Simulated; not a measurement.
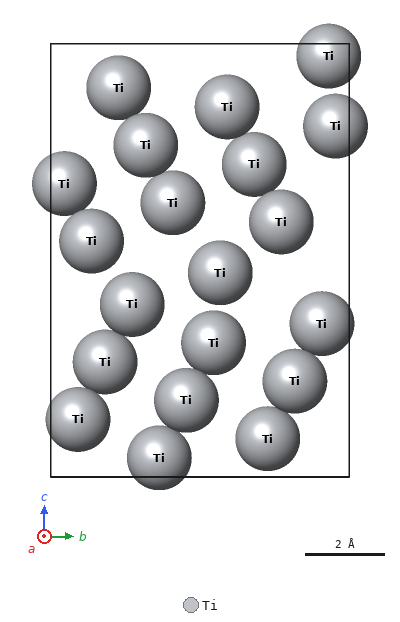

*The starting structure (spheres-only view of the cell of the calculation, along the a axis). An atom can appear more than once, as a periodic image.*

# Geometry relaxation of Ti (part 1 of 4)

- system: Ti (interface cell, 20 atoms in the cell)
- method: DFT PBE, scalar-relativistic, plane waves, PAW, no spin polarisation

The structure derives from an entry of the Crystallography Open Database. It belongs to a series of runs on one base structure; here: symmetric tilt boundary Sigma 11 (3 1 1), mirror on a plane, shift [0, 0.5].

## Input file
```yaml
crystal:
  lattice:
    - [4.6039800672, 0.0, 0.0]
    - [-2.3019900336, 7.6348372127, 0.0]
    - [0.0, 0.0, 11.0972903327]
  atoms:
    - { symbol: Ti, position: [0.0909090909, 0.9318181818, 0.9711287213] }
    - { symbol: Ti, position: [0.3636363636, 0.7272727273, 0.0884514885] }
    - { symbol: Ti, position: [0.7272727273, 0.4545454545, 0.176902977] }
    - { symbol: Ti, position: [0.0909090909, 0.1818181818, 0.2653544655] }
    - { symbol: Ti, position: [0.4545454545, 0.9090909091, 0.3538059541] }
    - { symbol: Ti, position: [0.9090909091, 0.5681818182, 0.4711287213] }
    - { symbol: Ti, position: [0.1818181818, 0.3636363636, 0.0442257443] }
    - { symbol: Ti, position: [0.5454545455, 0.0909090909, 0.1326772328] }
    - { symbol: Ti, position: [0.9090909091, 0.8181818182, 0.2211287213] }
    - { symbol: Ti, position: [0.2727272727, 0.5454545455, 0.3095802098] }
    - { symbol: Ti, position: [0.6363636364, 0.2727272727, 0.3980316983] }
    - { symbol: Ti, position: [0.3636363636, 0.2272727273, 0.8980316983] }
    - { symbol: Ti, position: [0.7272727273, 0.9545454545, 0.8095802098] }
    - { symbol: Ti, position: [0.0909090909, 0.6818181818, 0.7211287213] }
    - { symbol: Ti, position: [0.4545454545, 0.4090909091, 0.6326772328] }
    - { symbol: Ti, position: [0.8181818182, 0.1363636364, 0.5442257443] }
    - { symbol: Ti, position: [0.5454545455, 0.5909090909, 0.8538059541] }
    - { symbol: Ti, position: [0.9090909091, 0.3181818182, 0.7653544655] }
    - { symbol: Ti, position: [0.2727272727, 0.0454545455, 0.676902977] }
    - { symbol: Ti, position: [0.6363636364, 0.7727272727, 0.5884514885] }
basis:
  ecutwfc: 420
kpoints:
  mp_grid: { grid: [8, 8, 3] }
hamiltonian:
  xc: pbe
scf:
  occupations: { method: gaussian, width: 0.1 }
output:
  forces: true
  stress: true
  eigenvalues: true
  populations: true
  write_density: true
  write_potential: true
  elf: true
  volumetric_format: npy
relax:
  adjacent_minimum: "off"
  f_tol: 0.02
  max_steps: 60
  cell: { fix: [a, b, alpha, beta, gamma], stress_tol: 0.1 }
```

Run on 4 threads of AMD EPYC (Zen 5), 32 GiB of memory available, shared host.

Launch command:
```bash
dft run input.yaml --threads 4 --pin off --max-ram 11264MiB --backend cpu --events-out ev --progress --plain --runs-dir out
```

## What the program printed
```
Engine: dft, x86_64-unknown-linux-gnu
Pseudopotentials: kind: paw
Pseudopotential: Ti, paw, valence charge 12, recommended cutoff 420 eV (normal), Ti.paw
Functional definition: PBE
  parameter kappa = 0.804
  parameter beta = 0.06672455060314922
  exchange = pbe_x(kappa = kappa, mu = beta*pi^2/3)
  correlation = pbe_c(beta = beta)
Crystal: 20 atoms, lattice volume = 390.077 Å³
Basis set: ecut = 420 eV, 7643 PW (Γ), exchange–correlation on 64×108×150 points (8 copies of the dense FFT grid, shifted against one another)
Bands: 144, of which v1, the nominal top of the filled ones, is band 120 counted from 1 (119 counted from 0)
Symmetry: 2 space group operations
Space group: P21 (ITA 4), of the structure as read, at distance tolerance 7.3e-5 Å
k-points: 68 of 192 (time reversal used)
Non-local potential: Ti, projectors of the file, l = 0: 3, l = 1: 2, l = 2: 3, l = 3: 1
PAW form: soft (Blöchl's): semilocal exchange-correlation on the pseudo side does not see the compensation charge
PAW one-centre angular grid: Ti, 590 points (default); XC on 64 Gauss nodes
Initial density: superposition of atomic densities (neutral atoms: chi_scale 0, normalization atom), corrected by the library's trained network
Initial wavefunctions: pseudopotential atomic-orbital guess
Functional: x = pbe(κ = 0.804, μ = 0.2195149727645171), c = pbe(β = 0.06672455060314922)
SCF iter   1: F=—  HF=-49984.738818 eV  |F-HF|=—  |Δ(HF+E_count)|=         —  Δρ=8.25e-3  dr2=6.40e-1  ethr=1.77e-3  ⟨swp⟩=7.8  Hψ=42636  notcnv=0
preconditioner: auto → Kerker (q_TF=auto, 2.516 Å⁻¹)  [metal: Δε(μ)=0.001 eV  Ē_g=2.090 eV  σ=0.100 eV  W_gap=0.01  n_scr=102 (ndim 8)  ℏωp=16.8 eV  f_vac=0.000  D(μ)=41.58/eV (n_scr^D=570)]
SCF iter   2: F=—  HF=-49984.720526 eV  |F-HF|=—  |Δ(HF+E_count)|=   1.83e-2  Δρ=3.61e-3  dr2=1.12e-1  ethr=2.67e-4  ⟨swp⟩=1.0  Hψ=11288  notcnv=0
SCF iter   3: F=—  HF=-49984.715841 eV  |F-HF|=—  |Δ(HF+E_count)|=   4.69e-3  Δρ=9.88e-4  dr2=4.36e-3  ethr=4.65e-5  ⟨swp⟩=1.9  Hψ=10030  notcnv=0
SCF iter   4: F=—  HF=-49984.715730 eV  |F-HF|=—  |Δ(HF+E_count)|=   1.11e-4  Δρ=3.90e-4  dr2=7.70e-4  ethr=1.82e-6  ⟨swp⟩=2.0  Hψ=11591  notcnv=0
SCF iter   5: F=—  HF=-49984.715684 eV  |F-HF|=—  |Δ(HF+E_count)|=   4.57e-5  Δρ=8.23e-5  dr2=4.89e-5  ethr=3.21e-7  ⟨swp⟩=2.0  Hψ=12084  notcnv=0
SCF iter   6: F=—  HF=-49984.715784 eV  |F-HF|=—  |Δ(HF+E_count)|=   1.00e-4  Δρ=3.94e-5  dr2=9.52e-6  ethr=2.04e-8  ⟨swp⟩=2.0  Hψ=12188  notcnv=0
SCF iter   7: F=—  HF=-49984.715783 eV  |F-HF|=—  |Δ(HF+E_count)|=   5.61e-7  Δρ=2.03e-5  dr2=2.72e-6  ethr=3.97e-9  ⟨swp⟩=2.0  Hψ=11924  notcnv=0
SCF iter   8: F=—  HF=-49984.715783 eV  |F-HF|=—  |Δ(HF+E_count)|=   1.84e-7  Δρ=5.58e-6  dr2=2.16e-7  ethr=1.13e-9  ⟨swp⟩=2.0  Hψ=11673  notcnv=0
SCF iter   9: F=-49984.715783 eV  HF=-49984.715783 eV  |F-HF|=7.02e-9  |Δ(HF+E_count)|=   2.27e-8  Δρ=1.55e-6  dr2=1.46e-8  ethr=4.17e-11  ⟨swp⟩=15.1  Hψ=55368  notcnv=0
SCF 1 converged in 9 iterations: F = -49984.715783 eV  dr2 = 1.46e-8
  greatest PAW one-centre occupation: 0.999 electrons in one spin orbital (limit 2), on the Ti atom at site 14 (counted from 0), in its partial waves of l = 0
relax step   1: F+E_penalty+E_count = -49984.71578327 eV  Δ(F+E_penalty+E_count) = +0.000e0 eV  max|allowed force component| = 1.522e0 eV/Å  Δτ_max = 0.0000 Å  P = -5.053 GPa  Ω = 390.077 Å³  fix = [a, b, alpha, beta, gamma]  reactions: a -4.605, b -3.062 GPa; gamma +1.317 GPa/rad  (9 SCF iters, dr2 threshold 1.00e-7 eV, accepted)
Crystal: 20 atoms, lattice volume = 371.059 Å³
Basis set: ecut = 420 eV, 7257 PW (Γ), exchange–correlation on 64×108×150 points (8 copies of the dense FFT grid, shifted against one another)
Initial density: handed on by an earlier stage of this run
Initial wavefunctions: those handed on with the density
iter 1 solved again at ethr=1.03e-3 eV; its pass at ethr=3.10e-3 eV (dr2=2.48e0 eV) is discarded
SCF iter   1: F=—  HF=-49987.141276 eV  |F-HF|=—  |Δ(HF+E_count)|=         —  Δρ=1.76e-2  dr2=2.48e0  ethr=1.03e-3  ⟨swp⟩=1.0  Hψ=50045  notcnv=0
preconditioner: auto → Kerker (q_TF=auto, 2.537 Å⁻¹)  [metal: Δε(μ)=0.002 eV  Ē_g=2.198 eV  σ=0.100 eV  W_gap=0.01  n_scr=94 (ndim 8)  ℏωp=17.2 eV  f_vac=0.000  D(μ)=36.68/eV (n_scr^D=458)]
SCF iter   2: F=—  HF=-49986.931612 eV  |F-HF|=—  |Δ(HF+E_count)|=   2.10e-1  Δρ=7.26e-3  dr2=4.06e-1  ethr=1.03e-3  ⟨swp⟩=2.1  Hψ=11095  notcnv=0
SCF iter   3: F=—  HF=-49986.882886 eV  |F-HF|=—  |Δ(HF+E_count)|=   4.87e-2  Δρ=1.88e-3  dr2=2.23e-2  ethr=1.69e-4  ⟨swp⟩=2.0  Hψ=11792  notcnv=0
SCF iter   4: F=—  HF=-49986.880146 eV  |F-HF|=—  |Δ(HF+E_count)|=   2.74e-3  Δρ=5.70e-4  dr2=2.44e-3  ethr=9.30e-6  ⟨swp⟩=2.0  Hψ=12511  notcnv=0
SCF iter   5: F=—  HF=-49986.879936 eV  |F-HF|=—  |Δ(HF+E_count)|=   2.10e-4  Δρ=1.34e-4  dr2=9.50e-5  ethr=1.02e-6  ⟨swp⟩=2.0  Hψ=11204  notcnv=0
SCF iter   6: F=—  HF=-49986.879946 eV  |F-HF|=—  |Δ(HF+E_count)|=   9.90e-6  Δρ=4.70e-5  dr2=1.56e-5  ethr=3.96e-8  ⟨swp⟩=2.0  Hψ=12669  notcnv=0
SCF iter   7: F=—  HF=-49986.879945 eV  |F-HF|=—  |Δ(HF+E_count)|=   7.83e-7  Δρ=2.14e-5  dr2=2.87e-6  ethr=6.50e-9  ⟨swp⟩=2.0  Hψ=11958  notcnv=0
SCF iter   8: F=-49986.879944 eV  HF=-49986.879944 eV  |F-HF|=1.93e-7  |Δ(HF+E_count)|=   2.51e-7  Δρ=5.86e-6  dr2=2.49e-7  ethr=8.33e-10  ⟨swp⟩=13.5  Hψ=80711  notcnv=0
SCF 2 converged in 8 iterations: F = -49986.879944 eV  dr2 = 2.49e-7
relax step   2: F+E_penalty+E_count = -49986.87994429 eV  Δ(F+E_penalty+E_count) = -2.164e0 eV  max|allowed force component| = 1.110e0 eV/Å  Δτ_max = 0.1416 Å  P = -2.590 GPa  Ω = 371.059 Å³  energy of the carried Pulay correction = +1.661e-3 eV  fix = [a, b, alpha, beta, gamma]  reactions: a -2.185, b -1.877 GPa; gamma +0.820 GPa/rad  (8 SCF iters, dr2 threshold 2.00e-6 eV, accepted)
[... from here on the SCF iterations and repeated set-up lines of each step are left out, up to the last step ...]
SCF 3 converged in 8 iterations: F = -49988.435474 eV  dr2 = 2.17e-7
relax step   3: F+E_penalty+E_count = -49988.43547395 eV  Δ(F+E_penalty+E_count) = -1.556e0 eV  max|allowed force component| = 7.340e-1 eV/Å  Δτ_max = 0.1928 Å  P = -0.440 GPa  Ω = 356.576 Å³  energy of the carried Pulay correction = +2.984e-3 eV  fix = [a, b, alpha, beta, gamma]  reactions: a +0.117, b -0.826 GPa; gamma +0.891 GPa/rad  (8 SCF iters, dr2 threshold 2.00e-6 eV, accepted)
SCF 4 converged in 7 iterations: F = -49988.966672 eV  dr2 = 1.48e-6
relax step   4: F+E_penalty+E_count = -49988.96667153 eV  Δ(F+E_penalty+E_count) = -5.312e-1 eV  max|allowed force component| = 2.660e-1 eV/Å  Δτ_max = 0.1987 Å  P = +0.535 GPa  Ω = 350.836 Å³  energy of the carried Pulay correction = +3.522e-3 eV  fix = [a, b, alpha, beta, gamma]  reactions: a +1.234, b -0.288 GPa; gamma +1.453 GPa/rad  (7 SCF iters, dr2 threshold 2.00e-6 eV, accepted)
SCF 5 converged in 7 iterations: F = -49989.380350 eV  dr2 = 1.61e-6
relax step   5: F+E_penalty+E_count = -49989.38035050 eV  Δ(F+E_penalty+E_count) = -4.137e-1 eV  max|allowed force component| = 3.962e-1 eV/Å  Δτ_max = 0.2000 Å  P = +0.415 GPa  Ω = 349.740 Å³  energy of the carried Pulay correction = +3.626e-3 eV  fix = [a, b, alpha, beta, gamma]  reactions: a +1.347, b -0.468 GPa; gamma +1.708 GPa/rad  (7 SCF iters, dr2 threshold 2.00e-6 eV, accepted)
SCF 6 converged in 7 iterations: F = -49989.821382 eV  dr2 = 7.40e-7
relax step   6: F+E_penalty+E_count = -49989.82138209 eV  Δ(F+E_penalty+E_count) = -4.410e-1 eV  max|allowed force component| = 3.715e-1 eV/Å  Δτ_max = 0.1937 Å  P = +0.441 GPa  Ω = 348.673 Å³  energy of the carried Pulay correction = +3.727e-3 eV  fix = [a, b, alpha, beta, gamma]  reactions: a +1.125, b -0.136 GPa; gamma +1.722 GPa/rad  (7 SCF iters, dr2 threshold 2.00e-6 eV, accepted)
SCF 7 converged in 7 iterations: F = -49990.187807 eV  dr2 = 1.27e-6
relax step   7: F+E_penalty+E_count = -49990.18780734 eV  Δ(F+E_penalty+E_count) = -3.664e-1 eV  max|allowed force component| = 2.296e-1 eV/Å  Δτ_max = 0.1947 Å  P = +0.189 GPa  Ω = 348.469 Å³  energy of the carried Pulay correction = +3.746e-3 eV  fix = [a, b, alpha, beta, gamma]  reactions: a +0.911, b +0.008 GPa; gamma +1.701 GPa/rad  (7 SCF iters, dr2 threshold 2.00e-6 eV, accepted)
SCF 8 converged in 7 iterations: F = -49990.432070 eV  dr2 = 8.67e-7
relax step   8: F+E_penalty+E_count = -49990.43207025 eV  Δ(F+E_penalty+E_count) = -2.443e-1 eV  max|allowed force component| = 2.089e-1 eV/Å  Δτ_max = 0.2000 Å  P = +0.811 GPa  Ω = 346.440 Å³  energy of the carried Pulay correction = +3.940e-3 eV  fix = [a, b, alpha, beta, gamma]  reactions: a +1.694, b +0.850 GPa; gamma +1.329 GPa/rad  (7 SCF iters, dr2 threshold 2.00e-6 eV, accepted)
SCF 9 converged in 6 iterations: F = -49990.742838 eV  dr2 = 1.57e-6
relax step   9: F+E_penalty+E_count = -49990.74283813 eV  Δ(F+E_penalty+E_count) = -3.108e-1 eV  max|allowed force component| = 4.694e-1 eV/Å  Δτ_max = 0.1921 Å  P = +1.338 GPa  Ω = 344.993 Å³  energy of the carried Pulay correction = +4.079e-3 eV  fix = [a, b, alpha, beta, gamma]  reactions: a +2.370, b +1.515 GPa; gamma +0.671 GPa/rad  (6 SCF iters, dr2 threshold 2.00e-6 eV, accepted)
SCF 10 converged in 6 iterations: F = -49991.196823 eV  dr2 = 1.05e-6
relax step  10: F+E_penalty+E_count = -49991.19682317 eV  Δ(F+E_penalty+E_count) = -4.540e-1 eV  max|allowed force component| = 3.945e-1 eV/Å  Δτ_max = 0.1993 Å  P = +1.638 GPa  Ω = 344.023 Å³  energy of the carried Pulay correction = +4.172e-3 eV  fix = [a, b, alpha, beta, gamma]  reactions: a +2.806, b +1.747 GPa; gamma +0.132 GPa/rad  (6 SCF iters, dr2 threshold 2.00e-6 eV, accepted)
SCF 11 converged in 6 iterations: F = -49991.664718 eV  dr2 = 9.98e-7
relax step  11: F+E_penalty+E_count = -49991.66471815 eV  Δ(F+E_penalty+E_count) = -4.679e-1 eV  max|allowed force component| = 4.173e-1 eV/Å  Δτ_max = 0.1973 Å  P = +1.688 GPa  Ω = 343.787 Å³  energy of the carried Pulay correction = +4.195e-3 eV  fix = [a, b, alpha, beta, gamma]  reactions: a +2.895, b +1.834 GPa; gamma -0.304 GPa/rad  (6 SCF iters, dr2 threshold 2.00e-6 eV, accepted)
SCF 12 converged in 7 iterations: F = -49992.085602 eV  dr2 = 3.80e-7
relax step  12: F+E_penalty+E_count = -49992.08560192 eV  Δ(F+E_penalty+E_count) = -4.209e-1 eV  max|allowed force component| = 2.711e-1 eV/Å  Δτ_max = 0.1954 Å  P = +1.270 GPa  Ω = 344.833 Å³  energy of the carried Pulay correction = +4.094e-3 eV  fix = [a, b, alpha, beta, gamma]  reactions: a +2.277, b +1.510 GPa; gamma -0.357 GPa/rad  (7 SCF iters, dr2 threshold 2.00e-6 eV, accepted)
SCF 13 converged in 7 iterations: F = -49992.305457 eV  dr2 = 1.12e-6
relax step  13: F+E_penalty+E_count = -49992.30545684 eV  Δ(F+E_penalty+E_count) = -2.199e-1 eV  max|allowed force component| = 1.701e-1 eV/Å  Δτ_max = 0.2000 Å  P = +1.278 GPa  Ω = 344.983 Å³  energy of the carried Pulay correction = +4.080e-3 eV  fix = [a, b, alpha, beta, gamma]  reactions: a +1.878, b +1.804 GPa; gamma -0.566 GPa/rad  (7 SCF iters, dr2 threshold 2.00e-6 eV, accepted)
SCF 14 converged in 7 iterations: F = -49992.316442 eV  dr2 = 1.03e-6
relax step  14: F+E_penalty+E_count = -49992.31644243 eV  Δ(F+E_penalty+E_count) = -1.099e-2 eV  max|allowed force component| = 2.205e-1 eV/Å  Δτ_max = 0.2000 Å  P = +1.264 GPa  Ω = 346.344 Å³  energy of the carried Pulay correction = +3.949e-3 eV  fix = [a, b, alpha, beta, gamma]  reactions: a +2.154, b +1.543 GPa; gamma -0.458 GPa/rad  (7 SCF iters, dr2 threshold 1.81e-6 eV, accepted)
SCF 15 converged in 6 iterations: F = -49992.355142 eV  dr2 = 1.47e-6
relax step  15: F+E_penalty+E_count = -49992.35514218 eV  Δ(F+E_penalty+E_count) = -3.870e-2 eV  max|allowed force component| = 8.310e-2 eV/Å  Δτ_max = 0.0724 Å  P = +1.097 GPa  Ω = 346.118 Å³  energy of the carried Pulay correction = +3.971e-3 eV  fix = [a, b, alpha, beta, gamma]  reactions: a +1.900, b +1.519 GPa; gamma -0.456 GPa/rad  (6 SCF iters, dr2 threshold 2.00e-6 eV, accepted)
SCF 16 converged in 6 iterations: F = -49992.356790 eV  dr2 = 9.20e-8
relax step  16: F+E_penalty+E_count = -49992.35679035 eV  Δ(F+E_penalty+E_count) = -1.648e-3 eV  max|allowed force component| = 6.594e-2 eV/Å  Δτ_max = 0.0247 Å  P = +1.206 GPa  Ω = 345.772 Å³  energy of the carried Pulay correction = +4.004e-3 eV  fix = [a, b, alpha, beta, gamma]  reactions: a +2.012, b +1.614 GPa; gamma -0.487 GPa/rad  (6 SCF iters, dr2 threshold 4.32e-7 eV, accepted)
SCF 17 converged in 6 iterations: F = -49992.358583 eV  dr2 = 2.48e-8
relax step  17: F+E_penalty+E_count = -49992.35858334 eV  Δ(F+E_penalty+E_count) = -1.793e-3 eV  max|allowed force component| = 1.223e-2 eV/Å  Δτ_max = 0.0111 Å  P = +1.220 GPa  Ω = 345.698 Å³  energy of the carried Pulay correction = +4.011e-3 eV  fix = [a, b, alpha, beta, gamma]  reactions: a +2.010, b +1.621 GPa; gamma -0.488 GPa/rad  (6 SCF iters, dr2 threshold 2.72e-7 eV, accepted)
Basis set: ecut = 420 eV, 6767 PW (Γ), exchange–correlation on 64×108×144 points (8 copies of the dense FFT grid, shifted against one another)
Initial wavefunctions: pseudopotential atomic-orbital guess (no wavefunctions were taken with the density)
iter 1 solved again at ethr=8.17e-7 eV; its pass at ethr=3.10e-3 eV (dr2=1.96e-3 eV) is discarded
SCF iter   1: F=—  HF=-49992.351592 eV  |F-HF|=—  |Δ(HF+E_count)|=         —  Δρ=1.97e-4  dr2=1.64e-5  ethr=8.17e-7  ⟨swp⟩=3.6  Hψ=59296  notcnv=0
SCF iter   2: F=—  HF=-49992.351729 eV  |F-HF|=—  |Δ(HF+E_count)|=   1.37e-4  Δρ=1.03e-4  dr2=4.76e-6  ethr=6.82e-9  ⟨swp⟩=3.0  Hψ=19980  notcnv=0
SCF iter   3: F=—  HF=-49992.351738 eV  |F-HF|=—  |Δ(HF+E_count)|=   8.51e-6  Δρ=1.12e-5  dr2=6.65e-8  ethr=1.98e-9  ⟨swp⟩=2.3  Hψ=16907  notcnv=0
SCF iter   4: F=—  HF=-49992.351738 eV  |F-HF|=—  |Δ(HF+E_count)|=   1.41e-7  Δρ=2.17e-6  dr2=7.54e-9  ethr=2.77e-11  ⟨swp⟩=2.0  Hψ=16559  notcnv=0
iter 5 did not close the SCF: its close was put off for the readings that it lacked (scf_convergence_deferred on its scf_iter line)
SCF iter   5: F=-49992.351738 eV  HF=-49992.351738 eV  |F-HF|=2.33e-10  |Δ(HF+E_count)|=   5.89e-9  Δρ=4.62e-7  dr2=6.62e-10  ethr=3.14e-12  ⟨swp⟩=2.8  Hψ=17827  notcnv=0
SCF iter   6: F=-49992.351738 eV  HF=-49992.351738 eV  |F-HF|=4.37e-11  |Δ(HF+E_count)|=  7.28e-12  Δρ=1.12e-7  dr2=5.23e-11  ethr=1.00e-12  ⟨swp⟩=5.5  Hψ=40499  notcnv=0
SCF 18 converged in 6 iterations: F = -49992.351738 eV  dr2 = 5.23e-11
relax step  18: F+E_penalty+E_count = -49992.35173793 eV  Δ(F+E_penalty+E_count) = +6.845e-3 eV  max|allowed force component| = 1.227e-2 eV/Å  Δτ_max = 0.0000 Å  P = +1.234 GPa  Ω = 345.698 Å³  fix = [a, b, alpha, beta, gamma]  reactions: a +2.025, b +1.634 GPa; gamma -0.493 GPa/rad  stress off target by 4.26e-2 GPa on what of the cell is left free  SCF on the basis re-selected at this cell (its energy is not comparable with the rows above)  (6 SCF iters)
```

Run time: the PBE cell relaxation behind this (20 atoms in its input) took 17 min of wall time on 4 threads of AMD EPYC 9R45 (Zen 5). The machine was shared, so the time is rough. The program was a development build.
